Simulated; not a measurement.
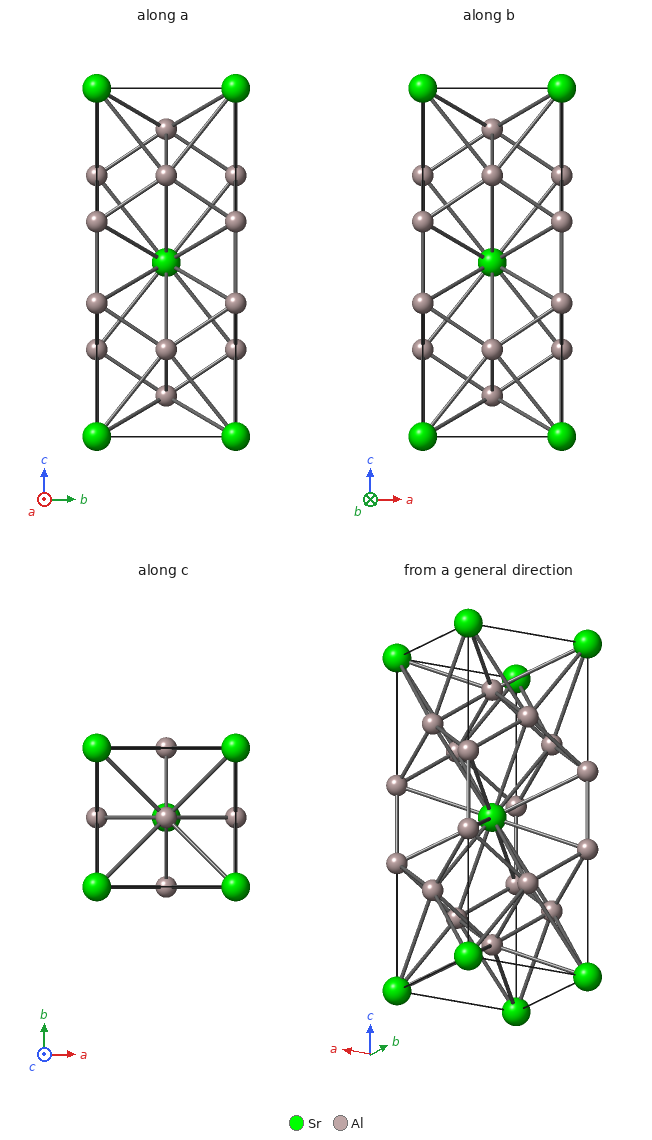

The figure gives a ball-and-stick picture of the atoms, viewed along the a axis, along the b axis, along the c axis and from a general direction. Thin lines show the conventional unit cell, with boundary atoms drawn in all their periodic places.

> Work out the formula from the picture.

SrAl4. The cell holds 2 Sr, 8 Al, counting shared atoms by their share.

> Which of the Bravais lattices applies?

Body-centred tetragonal.

> Determine the space group.

I4/mmm (No. 139), with Sr on 2a, Al on 4d and Al on 4e.

> Which atoms are bonded to Sr?

16 Al.

> What kind of network do the bonds form?

The bonds build a three-dimensional framework.

Origin of the cell: a structure based on an entry of the Crystallography Open Database. It was relaxed at fixed volume with DFT PBE, scalar-relativistic, plane waves, PAW.

Time and hardware: the PBE fixed-volume relaxation behind this (5 atoms in its input) took 39 s (wall time) on one thread of Intel Xeon 6975P-C (Granite Rapids). The host was shared, so the time is rough. The program was a development build.
